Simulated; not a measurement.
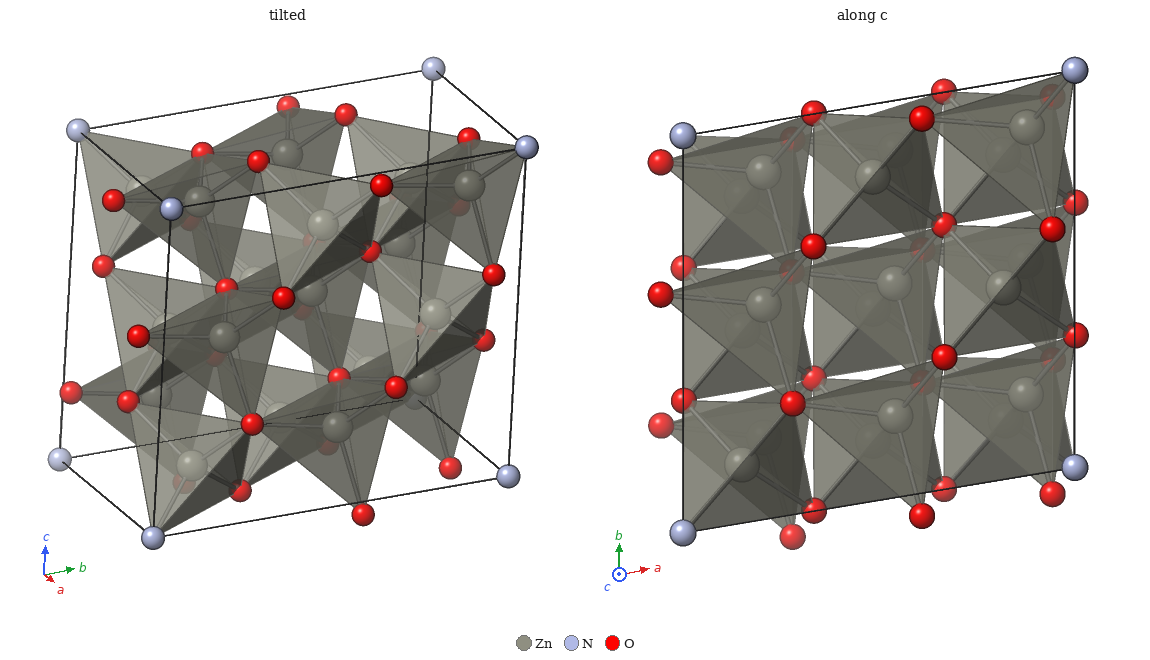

This polyhedral model is shown slightly off an axis and along the c axis. Lines trace the edges of the simulation cell. A few atoms beyond the faces are included.

The composition is Zn$_{18}$NO$_{17}$.

### What lies around O?

Four Zn in a tetrahedral arrangement.

### Describe the connectivity.

The bonds build a three-dimensional framework.

The cell started as a structure listed in the Materials Project, repeated into a supercell with a point defect put in. The atoms were relaxed in a fixed cell with DFT PBE, scalar-relativistic, plane waves, PAW.

Time and hardware: the PBE relaxation behind this (36 atoms in its input) took 2.6 min of wall time on 4 threads of Intel Xeon 6975P-C (Granite Rapids), with a peak memory of 2.1 GiB. The host was shared, and the program was a development build.
